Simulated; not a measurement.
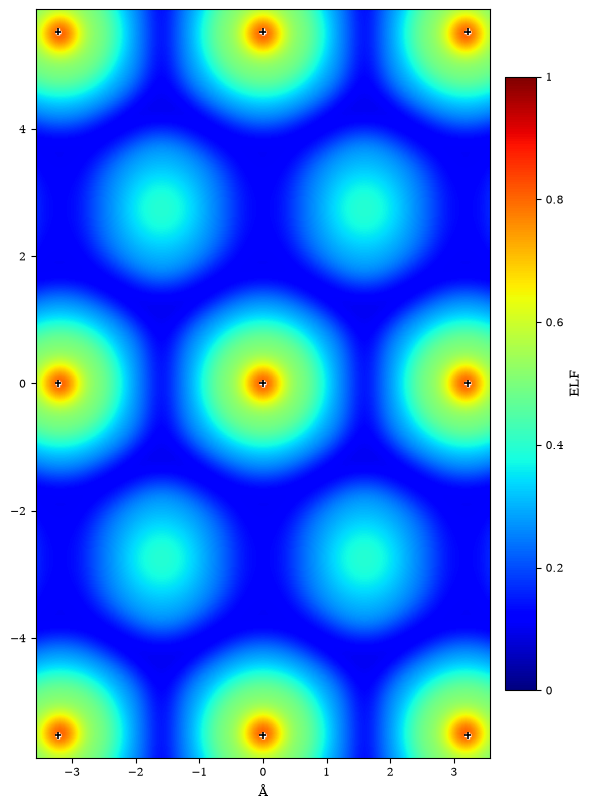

The ELF on a plane through atoms (crosses mark nuclei in the plane).

All numbers below come from an electronic-structure code, DFT, PBE, plane waves, PAW.

Candidates:
A. Hg, a = 3.22 Å, b = 3.22 Å, c = 11.06 Å, α = 90.00°, β = 90.00°, γ = 120.00°. Space group P6₃/mmc; a cell that goes back to a database of computed crystals (as listed there, or changed since), not necessarily the ambient phase; started from the database structure prototype, which need not be the ambient phase; computed pressure about 2 GPa in this cell.
B. SrMg₂Bi₂, a = 4.82 Å, b = 4.82 Å, c = 7.99 Å, α = 90.00°, β = 90.00°, γ = 120.00°. Space group P-3m1; a cell that goes back to a database of computed crystals (as listed there, or changed since), not necessarily the ambient phase; started from the database structure prototype, which need not be the ambient phase.

**Which system is this?**

Candidate A: Hg on the (100) plane of the conventional cell, which holds Hg. Hg–Hg (3.22 Å): the ELF is about 0.15 at the midpoint: no shared electron pair shows on this line.

Time and hardware: of two timed runs behind this (PBE single point; inputs of 4 to 5 atoms), the shorter took 1.9 s of wall time and the longer 2.9 s, on 4 threads of Arm Neoverse N1. The hosts were shared, so the times are rough. The program was a development build.
